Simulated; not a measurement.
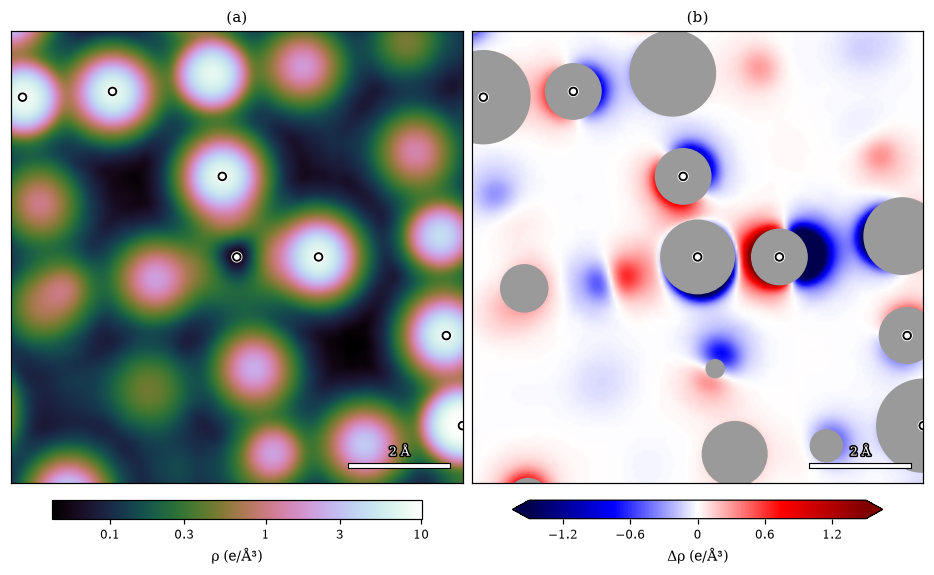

A point defect in BaTiO3, in a 40-site supercell (relaxed): (a) valence pseudo-density and (b) its difference from the perfect crystal, on a plane through the defect site (centre) and two of its neighbours; periodic copies of the defect may show near the edges. Circles mark nuclei; grey discs cover the cores in (b).

Host space group P4mm; k mesh 2×2×2, Gaussian smearing of 0.05 eV; spin-polarised. Periodic copies of the defect are only 8.0 Å apart, so its states may overlap. The defect started at one place with small seeded moments; other sites and spin states weren't tried.

Method: DFT PBE, scalar-relativistic, plane waves, PAW.

**Which defect is it: a titanium vacancy, Si on a titanium site or an oxygen vacancy?**

Si on a titanium site: the site holds an atom whose density differs from that of its host twins. Counted by group, the number of valence electrons is unchanged (the map also holds the semicore shells that the PAW files keep).

Run times: 4 min (neutral defect) and 12 s (perfect supercell), on 4 threads of AMD EPYC 7R43 64-Core Processor (Zen 3) (shared host).
